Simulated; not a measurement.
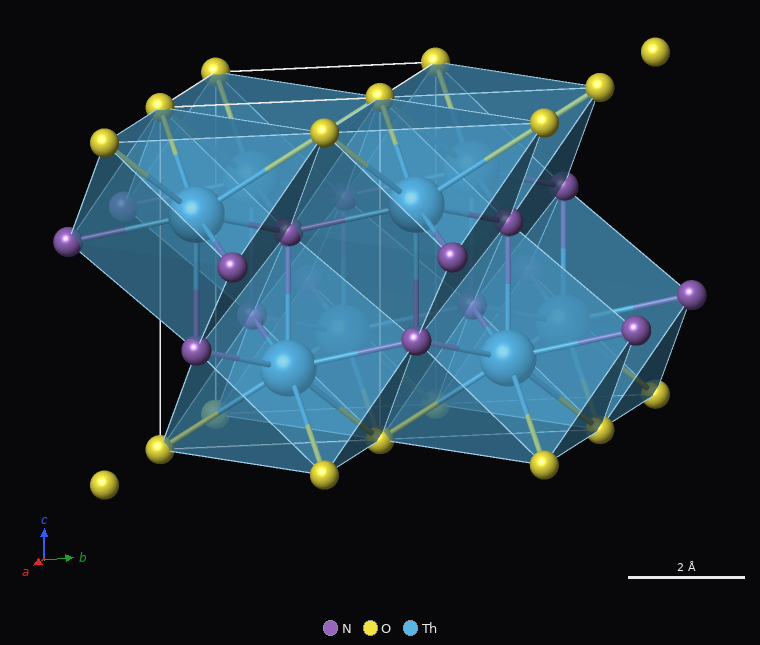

Figure 1. The input geometry (polyhedral view of the cell of the calculation, repeated 2 × 2 × 1, seen slightly off an axis; polyhedra are completed across the faces of the cell).

Density-of-states calculation of Th2N2O

System: Th2N2O (P-3m1, 5 atoms in the cell).
Method: DFT PBE+U by linear response, scalar-relativistic, plane waves, PAW, no spin polarisation.

The structure derives from a Materials Project entry. It belongs to a series of runs on one base structure; here: U by linear-response.

**The program's output**
```
Warning: output.stress: scf.convergence.dr2_threshold = 1e-7 eV (the SCF's general default) is looser than the 5e-10 eV advised for a printed stress (1e-10 eV for each atom of the cell: 5). What an SCF threshold leaves in a stress goes as its square root, and in the free energy as the threshold itself, and one threshold admits the most on a small cell: of the crystals measured, under no hybrid functional and no lock of the moments, on runs that ended without the residual-converged pass, on stresses that held no estimate of that error, the worst erred by over 100 MPa in a component at 1e-7 eV an atom and by under 5 at 1e-10. Set scf.convergence.dr2_threshold to 5e-10 eV or tighter. The threshold is an SCF's pass mark: one that does not reach it within its budget of iterations ends unconverged, or closes short of it on a stop that the run arms, and scf.convergence.dr2_threshold's page says what that costs each kind of run
N: projections on atomic orbitals take those of the free atom [He] 2s2 2p3, of charge +0.00 (hamiltonian.pseudopotentials.projection_atoms); the dataset's partial waves leave at most 9.3e-9 of an orbital's norm unspanned inside its sphere
O: projections on atomic orbitals take those of the free atom [He] 2s2 2p4, of charge +0.00 (hamiltonian.pseudopotentials.projection_atoms); the dataset's partial waves leave at most 1.9e-8 of an orbital's norm unspanned inside its sphere
Th: projections on atomic orbitals take those of the free atom [Xe 4f14 5d10] 5f0 6s2 6p6 6d2 7s2, of charge +0.00 (hamiltonian.pseudopotentials.projection_atoms); the dataset's partial waves leave at most 9.8e-5 of an orbital's norm unspanned inside its sphere
Engine: dft, aarch64-unknown-linux-gnu
Pseudopotentials: kind: paw
Pseudopotential: N, paw, valence charge 5, recommended cutoff 420 eV (normal), N.paw
Pseudopotential: O, paw, valence charge 6, recommended cutoff 420 eV (normal), O.paw
Pseudopotential: Th, paw, valence charge 12, recommended cutoff 420 eV (normal), Th.paw
Functional definition: PBE
  parameter kappa = 0.804
  parameter beta = 0.06672455060314922
  exchange = pbe_x(kappa = kappa, mu = beta*pi^2/3)
  correlation = pbe_c(beta = beta)
davidson cushion auto → on  (block headroom 5 < Hubbard manifold empty extent 14; pin scf.eigensolver.cushion to override)
LR-U cycle 1: input U_eff = [0.000, 0.000] eV
Crystal: 5 atoms, lattice volume = 80.968 Å³
Basis set: ecut = 420 eV, 1569 PW (Γ), exchange–correlation on 54×54×90 points (8 copies of the dense FFT grid, shifted against one another)
Bands: 25, of which v1, the nominal top of the filled ones, is band 20 counted from 1 (19 counted from 0)
Symmetry: 12 space group operations
Space group: P-3m1 (ITA 164), of the structure as read, at distance tolerance 4.3e-5 Å
k-points: 24 of 144
Non-local potential: N, projectors of the file, l = 0: 2, l = 1: 2, l = 2: 1
Non-local potential: O, projectors of the file, l = 0: 2, l = 1: 2, l = 2: 1
Non-local potential: Th, projectors of the file, l = 0: 3, l = 1: 2, l = 2: 2, l = 3: 3
PAW form: soft (Blöchl's): semilocal exchange-correlation on the pseudo side does not see the compensation charge
PAW one-centre angular grid: N, 110 points (default); XC on 64 Gauss nodes
PAW one-centre angular grid: O, 110 points (default); XC on 64 Gauss nodes
PAW one-centre angular grid: Th, 590 points (default); XC on 64 Gauss nodes
Initial density: superposition of atomic densities (chi_scale 0.1, normalization cell, long waves of neutral atoms under a Hubbard term (reshape's long-wave potential 0.04 eV rms, cloud 2.77 Å wide))
Initial wavefunctions: pseudopotential atomic-orbital guess
Functional: x = pbe(κ = 0.804, μ = 0.2195149727645171), c = pbe(β = 0.06672455060314922)
iter 1 solved again at ethr=4.74e-2 eV; its pass at ethr=1.00e-1 eV (dr2=1.89e1 eV) is discarded
SCF iter   1: F=—  HF=-27815.096931 eV  |F-HF|=—  |Δ(HF+E_count)|=         —  Δρ=1.20e-1  dr2=1.89e1  ethr=4.74e-2  ⟨swp⟩=2.0  Hψ=3360  notcnv=0
preconditioner: auto → Resta (q_TF=auto, 2.426 Å⁻¹)  ε∞=5.1  [insulator: Δε(μ)=1.467 eV  Ē_g=12.197 eV  σ=0.050 eV  W_gap=1.00  n_scr=22 (ndim 8)  ℏωp=24.8 eV  f_vac=0.000  D(μ)=0.00/eV (n_scr^D=0)  ε∞_Penn≈5.1]
SCF iter   2: F=—  HF=-27811.961840 eV  |F-HF|=—  |Δ(HF+E_count)|=    3.14e0  Δρ=6.35e-2  dr2=2.50e0  ethr=4.73e-2  ⟨swp⟩=4.0  Hψ=1648  notcnv=0
SCF iter   3: F=—  HF=-27811.603187 eV  |F-HF|=—  |Δ(HF+E_count)|=   3.59e-1  Δρ=2.35e-2  dr2=4.53e-1  ethr=6.25e-3  ⟨swp⟩=4.0  Hψ=1622  notcnv=0  defer=2
SCF iter   4: F=—  HF=-27811.581652 eV  |F-HF|=—  |Δ(HF+E_count)|=   2.15e-2  Δρ=8.19e-3  dr2=9.54e-2  ethr=1.13e-3  ⟨swp⟩=5.7  Hψ=1828  notcnv=0  defer=44
SCF iter   5: F=—  HF=-27811.578358 eV  |F-HF|=—  |Δ(HF+E_count)|=   3.29e-3  Δρ=3.77e-3  dr2=1.33e-2  ethr=2.39e-4  ⟨swp⟩=5.0  Hψ=1761  notcnv=0  defer=40
SCF iter   6: F=—  HF=-27811.580682 eV  |F-HF|=—  |Δ(HF+E_count)|=   2.32e-3  Δρ=2.54e-3  dr2=5.87e-3  ethr=3.32e-5  ⟨swp⟩=6.0  Hψ=2186  notcnv=0  defer=16
SCF iter   7: F=—  HF=-27811.579856 eV  |F-HF|=—  |Δ(HF+E_count)|=   8.26e-4  Δρ=1.14e-3  dr2=1.35e-3  ethr=1.47e-5  ⟨swp⟩=3.1  Hψ=1283  notcnv=0  defer=2
iter 8 solved again at ethr=5.45e-8 eV; its pass at ethr=3.38e-6 eV (dr2=2.18e-5 eV) is discarded
SCF iter   8: F=—  HF=-27811.579843 eV  |F-HF|=—  |Δ(HF+E_count)|=   1.30e-5  Δρ=1.68e-4  dr2=2.60e-5  ethr=5.45e-8  ⟨swp⟩=4.9  Hψ=3721  notcnv=0
SCF iter   9: F=—  HF=-27811.579846 eV  |F-HF|=—  |Δ(HF+E_count)|=   3.37e-6  Δρ=1.15e-4  dr2=1.66e-5  ethr=5.45e-8  ⟨swp⟩=5.0  Hψ=1765  notcnv=0
SCF iter  10: F=—  HF=-27811.579843 eV  |F-HF|=—  |Δ(HF+E_count)|=   3.23e-6  Δρ=6.02e-5  dr2=4.35e-6  ethr=4.14e-8  ⟨swp⟩=2.5  Hψ=1215  notcnv=0
SCF iter  11: F=—  HF=-27811.579843 eV  |F-HF|=—  |Δ(HF+E_count)|=   1.23e-7  Δρ=2.62e-5  dr2=6.85e-7  ethr=1.09e-8  ⟨swp⟩=4.4  Hψ=1655  notcnv=0
SCF iter  12: F=—  HF=-27811.579843 eV  |F-HF|=—  |Δ(HF+E_count)|=   7.70e-8  Δρ=1.78e-5  dr2=3.34e-7  ethr=1.71e-9  ⟨swp⟩=2.9  Hψ=1248  notcnv=0
SCF iter  13: F=—  HF=-27811.579843 eV  |F-HF|=—  |Δ(HF+E_count)|=   5.57e-8  Δρ=4.25e-6  dr2=1.86e-8  ethr=8.34e-10  ⟨swp⟩=3.9  Hψ=1423  notcnv=0
SCF iter  14: F=—  HF=-27811.579843 eV  |F-HF|=—  |Δ(HF+E_count)|=   1.71e-9  Δρ=5.29e-7  dr2=1.97e-10  ethr=4.66e-11  ⟨swp⟩=4.8  Hψ=1762  notcnv=0
SCF iter  15: F=—  HF=-27811.579843 eV  |F-HF|=—  |Δ(HF+E_count)|=  1.86e-10  Δρ=3.95e-7  dr2=1.27e-10  ethr=1.00e-12  ⟨swp⟩=4.6  Hψ=2012  notcnv=0
SCF iter  16: F=-27811.579843 eV  HF=-27811.579843 eV  |F-HF|=0.00e0  |Δ(HF+E_count)|=  4.00e-11  Δρ=1.07e-7  dr2=9.67e-12  ethr=1.00e-12  ⟨swp⟩=2.0  Hψ=1200  notcnv=0
SCF 1 converged in 16 iterations: F = -27811.579843 eV  dr2 = 9.67e-12
  greatest PAW one-centre occupation: 0.979 electrons in one spin orbital (limit 2), on the Th atom at site 4 (counted from 0), in its partial waves of l = 0
LR-U reference ψ shed before the perturbed-orbit SCFs — 0.01 GiB of wavefunction and exchange-operator storage released
NSCF: frozen V_eff on 24 k-points
NSCF: frozen V_eff on 94 k-points
DFPT response loops at q = (0, -0.5, 0) (fractional): preconditioner auto → Resta (q_TF=auto, 2.426 Å⁻¹)  ε∞=5.5 (no band partly filled); β = 1.00, the filter's whole step (`scf.mixing.beta` (0.50) is not read by the response loops at its default; to damp them type it under 1.00, their step now; it binds the ground state too); Broyden in place of MSR1
NSCF: frozen V_eff on 94 k-points
DFPT response loops at q = (0, -0.5, -0.5) (fractional): mixed as the last ones told, above
NSCF: frozen V_eff on 24 k-points
DFPT response loops at q = (0, 0, 0) (fractional): mixed as the last ones told, above
NSCF: frozen V_eff on 48 k-points
DFPT response loops at q = (0, 0, -0.5) (fractional): mixed as the last ones told, above
LR-U cycle 1: largest |computed − input| of the U and V asked for = 2.5428 eV
LR-U result after 1 cycle(s), on the 2×2×2 q mesh at shift [0, 0, 0]:
  orbit [3, 4]: n₀ = 0.7203, χ₀ = -0.2105 eV⁻¹, χ = -0.1370 eV⁻¹, U = 2.543 eV (written back: yes)
  q = [0.0000, 0.0000, 0.0000], weight 0.1250: sites [3] shifted on 24 pairs of k-points with 25 bands, 7 passes, the loops' stops and last bands leave some 4.3e-5 eV⁻¹ in χ
  q = [0.0000, 0.0000, -0.5000], weight 0.1250: sites [3] shifted on 24 pairs of k-points with 25 bands, 7 passes, the loops' stops and last bands leave some 4.5e-5 eV⁻¹ in χ
  q = [0.0000, -0.5000, 0.0000], weight 0.3750: sites [3] shifted on 47 pairs of k-points with 25 bands, 7 passes, the loops' stops and last bands leave some 4.6e-5 eV⁻¹ in χ
  q = [0.0000, -0.5000, -0.5000], weight 0.3750: sites [3] shifted on 47 pairs of k-points with 25 bands, 7 passes, the loops' stops and last bands leave some 4.7e-5 eV⁻¹ in χ
SCF iter   1: F=—  HF=-27813.686086 eV  |F-HF|=—  |Δ(HF+E_count)|=         —  Δρ=1.20e-1  dr2=1.89e1  ethr=3.10e-3  ⟨swp⟩=6.1  Hψ=2967  notcnv=0
preconditioner: auto → Resta (q_TF=auto, 2.426 Å⁻¹)  ε∞=4.7  [insulator: Δε(μ)=1.621 eV  Ē_g=12.919 eV  σ=0.050 eV  W_gap=1.00  n_scr=22 (ndim 8)  ℏωp=24.8 eV  f_vac=0.000  D(μ)=0.00/eV (n_scr^D=0)  ε∞_Penn≈4.7]
SCF iter   2: F=—  HF=-27810.505765 eV  |F-HF|=—  |Δ(HF+E_count)|=    3.18e0  Δρ=6.48e-2  dr2=2.47e0  ethr=3.10e-3  ⟨swp⟩=4.3  Hψ=1721  notcnv=0  defer=24
SCF iter   3: F=—  HF=-27810.064712 eV  |F-HF|=—  |Δ(HF+E_count)|=   4.41e-1  Δρ=2.32e-2  dr2=4.48e-1  ethr=3.10e-3  ⟨swp⟩=2.5  Hψ=1262  notcnv=0  defer=24
SCF iter   4: F=—  HF=-27810.022917 eV  |F-HF|=—  |Δ(HF+E_count)|=   4.18e-2  Δρ=1.05e-2  dr2=1.22e-1  ethr=1.12e-3  ⟨swp⟩=3.0  Hψ=1016  notcnv=0  defer=24
SCF iter   5: F=—  HF=-27810.009007 eV  |F-HF|=—  |Δ(HF+E_count)|=   1.39e-2  Δρ=2.43e-3  dr2=5.48e-3  ethr=3.05e-4  ⟨swp⟩=2.7  Hψ=1017  notcnv=0  defer=24
SCF iter   6: F=—  HF=-27810.011314 eV  |F-HF|=—  |Δ(HF+E_count)|=   2.31e-3  Δρ=1.06e-3  dr2=1.18e-3  ethr=1.37e-5  ⟨swp⟩=2.1  Hψ=944  notcnv=0  defer=24
SCF iter   7: F=—  HF=-27810.011561 eV  |F-HF|=—  |Δ(HF+E_count)|=   2.47e-4  Δρ=2.53e-4  dr2=8.47e-5  ethr=2.95e-6  ⟨swp⟩=2.1  Hψ=833  notcnv=0  defer=24
SCF iter   8: F=—  HF=-27810.011593 eV  |F-HF|=—  |Δ(HF+E_count)|=   3.21e-5  Δρ=3.93e-5  dr2=1.66e-6  ethr=2.12e-7  ⟨swp⟩=2.5  Hψ=930  notcnv=0  defer=24
SCF iter   9: F=-27810.011595 eV  HF=-27810.011595 eV  |F-HF|=3.31e-8  |Δ(HF+E_count)|=   1.40e-6  Δρ=8.12e-6  dr2=4.36e-8  ethr=2.50e-10  ⟨swp⟩=19.9  Hψ=6157  notcnv=0
SCF 2 converged in 9 iterations: F = -27810.011595 eV  dr2 = 4.36e-8
SCF converged after 9 iterations
Free energy (F): -27810.011595 eV
Harris-Foulkes:  -27810.011595 eV  (|F-HF|=3.31e-8)
Internal energy: -27810.011595 eV  (E = F + TS)
E sigma→0 (E₀):  -27810.011595 eV
Fermi energy:    14.863427 eV
--- Per-component energies (eV) ---
  E_band       = 78.149311
  E_kinetic    = 891.878805
  E_local      = -1269.777328  (includes V_loc(G=0)·N_el)
  E_nonlocal   = 452.629369
  E_hartree    = 386.643770
  E_xc         = -976.595478
  E_vxc        = -608.023981  (∫ρ·V_xc dr)
  E_hubbard    = 1.412960  (on-site DFT+U / exact-exchange correction)
  E_vhub       = 1.345334  (the Hubbard potential's part of the band-sum identity)
  E_paw        = -24506.651364  (= ΣΔE_a)
  E_vpaw       = -163.192534  (= ΣTr[D̂ρ^β])
  E_aug_tail   = 0.002572  (compensation charges beyond the density's cutoff)
  E_ewald      = -2789.554901
  E_smearing   = -0.000000  (= −TS)
  E_closure    = 0.000000  (closes the sum)
  Σ components = -27810.011595   (vs F -27810.011595, Δ=0.00e0)
--- Forces (eV/Å), atoms counted from 1 ---
  atom   1  N     -0.00000000    -0.00000000     0.07033527
  atom   2  N     -0.00000000     0.00000000    -0.07033527
  atom   3  O      0.00000000     0.00000000     0.00000000
  atom   4  Th    -0.00000000     0.00000000     0.06668841
  atom   5  Th    -0.00000000    -0.00000000    -0.06668841
  max |Σ_I F_I| component: 1.57e-16 eV/Å
--- Stress (GPa, compression-positive) ---
        2.866341       0.000000       0.000000
        0.000000       2.866341       0.000000
       -0.000000       0.000000       2.493316
  P = ⅓ Tr σ = 2.7420 GPa (27.420 kbar)
--- Band table (eV; the first three rows and the last of 24) ---
  k-point 0: bands = ["-24.5259", "-24.3758", "-4.7355", "-2.6314", "-2.3324", "-2.3324", "-2.0242", "-2.0242", "-1.8820", "1.1041", "2.1596", "9.8696", "9.8696", "10.3191", "10.9049", "10.9049", "11.4267", "12.0662", "12.0662", "13.0993", "16.1583", "16.3913", "16.3913", "17.2297", "18.5280"]
  k-point 1: bands = ["-24.5052", "-24.3974", "-4.5507", "-3.1335", "-2.2959", "-2.2959", "-2.0621", "-2.0621", "-1.6152", "1.1586", "2.2497", "9.7126", "9.7126", "10.1874", "11.0341", "11.0341", "11.4325", "12.1446", "12.1446", "12.6120", "16.4447", "16.6306", "16.6306", "17.5133", "18.1091"]
  k-point 2: bands = ["-24.4651", "-24.4384", "-4.2064", "-3.6787", "-2.2396", "-2.2396", "-2.1197", "-2.1197", "-1.4639", "1.2165", "2.3351", "9.5925", "9.5925", "10.1502", "11.1009", "11.1009", "11.4299", "12.0493", "12.2584", "12.2584", "16.9129", "16.9129", "16.9901", "17.4110", "18.1833"]
  k-point 23: bands = ["-24.3823", "-24.3823", "-4.3195", "-4.2591", "-4.2591", "-2.9718", "-2.2214", "-2.2214", "-1.5239", "3.2812", "3.2812", "9.7448", "9.7448", "10.7064", "11.7722", "11.7722", "12.0665", "12.3422", "12.3422", "13.7190", "16.3757", "17.1196", "17.7299", "17.7299", "18.2133"]
Occupation matrices written to [file]
--- Löwdin populations: 5 sites ---
  site symbol       q [e]
     0      N      5.5152
     1      N      5.5152
     2      O      6.6513
     3     Th     11.1097
     4     Th     11.1097
  spilling = 0.002471 (of n_electrons = 40.000000)
--- Occupation matrices: 2 shells (run DFT+U table (all-electron-ortho-atomic); ε = 4.24e-4) ---
  Th3 f_5F: site group C3v (3m)
  Th3 f_5F -      Tr n = 0.2911  λ = 0.032 0.033 0.033 0.039 0.039 0.042 0.072  [y(3x2-y2) 0.52 A1(1.00) | 2× z(x2-y2) 0.41 E(1.00) | 2× xz2 0.41 E(1.00) | x(x2-3y2) 1.00 A2(1.00) | z3 0.52 A1(1.00)]
  Th4 f_5F: site group C3v (3m)
  Th4 f_5F -      Tr n = 0.2911  λ = 0.032 0.033 0.033 0.039 0.039 0.042 0.072  [y(3x2-y2) 0.52 A1(1.00) | 2× z(x2-y2) 0.41 E(1.00) | 2× xz2 0.41 E(1.00) | x(x2-3y2) 1.00 A2(1.00) | z3 0.52 A1(1.00)]
  Tr n, λ and their labels are of the run-group-symmetrised matrices; stabiliser: 24 of 24 elements of G0×{1,Θ} (closed), max defect 2.7e-16 at τ = 9.0e-5
```

**File populations.tsv**
```
# site	symbol	l	j	q
# orbitals = lowdin
# n_electrons = 40.000000
# spilling = 0.002471
# projection_atom_N: [He] 2s2 2p3
# projection_atom_O: [He] 2s2 2p4
# projection_atom_Th: [Xe 4f14 5d10] 5f0 6s2 6p6 6d2 7s2
0	N	0_2S	-	1.454635
0	N	1_2P	-	4.060587
1	N	0_2S	-	1.454635
1	N	1_2P	-	4.060587
2	O	0_2S	-	1.754756
2	O	1_2P	-	4.896581
3	Th	0_6S	-	1.913621
3	Th	0_7S	-	0.432120
3	Th	1_6P	-	5.901728
3	Th	2_6D	-	2.272054
3	Th	3_5F	-	0.590173
4	Th	0_6S	-	1.913621
4	Th	0_7S	-	0.432120
4	Th	1_6P	-	5.901728
4	Th	2_6D	-	2.272054
4	Th	3_5F	-	0.590173
```

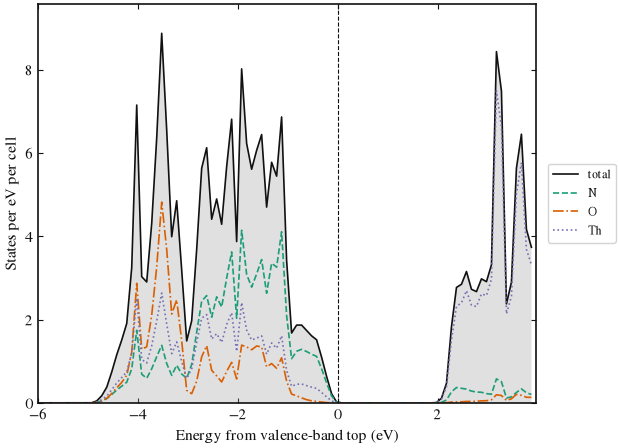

Figure 2. Density of states (projected on Löwdin-orthogonalised atomic shells), with energies from the valence-band top. There is a gap of 1.96 eV on the k-point mesh.

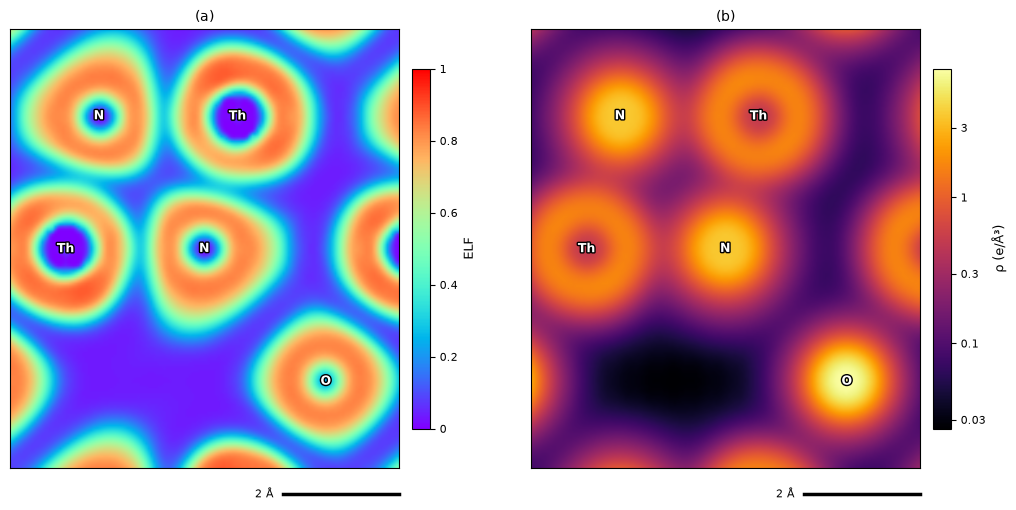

Figure 3. (a) electron localisation function; (b) valence electron density on the (110) plane of the conventional cell. Atoms in the plane: N, O and Th. Th–N (2.35 Å): ρ at the midpoint is about 0.63 e/Å³; the ELF peaks at about 0.80 in the valence shell of N, 0.6 Å from its nucleus, and drops to about 0.30 between the two atoms. Away from the nuclei the density in this plane falls to 0.03 e/Å³ at its lowest. The strong features right at Th lie inside the PAW spheres (semicore, d or f shells) and say nothing about bonding. The fields are those of the smooth PAW valence density.

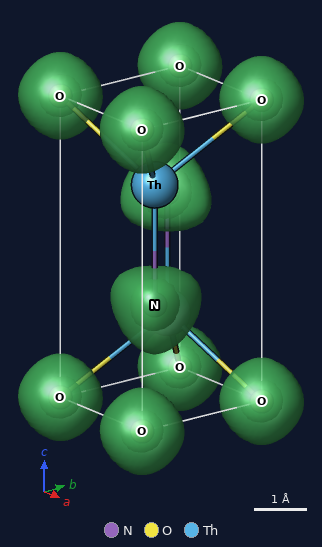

Figure 4. Isosurface of the electron localisation function at 0.75 (green), seen slightly off an axis. Core shells and regions of very low density are left out. Sticks mark near contacts. The outline is the cell set on symmetry axes. Values along some short contacts: Th–N (2.35 Å): the ELF peaks at about 0.80 in the valence shell of N, 0.6 Å from its nucleus, and drops to about 0.30 between the two atoms. Th–O (2.74 Å): the ELF is about 0.20 at the midpoint, which marks a largely ionic contact.

The run was set up as follows.

**Input file**
```yaml
crystal:
  lattice:
    - [3.9514020208, 0.0, 0.0]
    - [-1.9757010104, 3.4220145305, 0.0]
    - [0.0, 0.0, 5.9879672607]
  atoms:
    - { symbol: "N", position: [0.3333333333, 0.6666666667, 0.6512239679] }
    - { symbol: "N", position: [0.6666666667, 0.3333333333, 0.3487760321] }
    - { symbol: O, position: [0.0, 0.0, 0.0] }
    - { symbol: Th, position: [0.3333333333, 0.6666666667, 0.2532243117] }
    - { symbol: Th, position: [0.6666666667, 0.3333333333, 0.7467756883] }
basis:
  ecutwfc: 420
  ecutrho_ratio: 4
kpoints:
  mp_grid: { grid: [6, 6, 4] }
hamiltonian:
  xc: pbe
  hubbard:
    sites: [{ species: Th, l: f, u_eff: linear-response }]
    lr: { qmesh: [2, 2, 2] }
scf:
  occupations: { method: gaussian, width: 0.05 }
output:
  forces: true
  stress: true
  eigenvalues: true
  populations: true
  hubbard: { sites: [{ species: Th, l: f }] }
  dos: { projected: true, de: 0.02 }
  write_density: true
  write_potential: true
  elf: true
  volumetric_format: npy
```

Launched with:
```bash
dft run input.yaml --threads 8 --pin off --max-ram 12288MiB --backend cpu --events-out ev --progress --plain --runs-dir out
```

**Summary**

- outcome: converged
- space group (tolerance 0.01 Å): P-3m1 (164)
- electrons treated: 40
- free energy: −27810.0116 eV
- Fermi energy: 14.863 eV
- gap on the k-point mesh: 1.96 eV
- pressure: 2.74 GPa
- largest force (length of the vector): 0.070 eV/Å
- hardware: 8 threads of Arm Neoverse V1, 24 GiB of memory available, shared host
- wall time: 14 s (CPU time 1.7 min)
- peak memory: 0.68 GiB

**Remarks**

The program warns: the SCF threshold is looser than advised for the printed stress. Spin–orbit coupling is left out, which matters for Th.
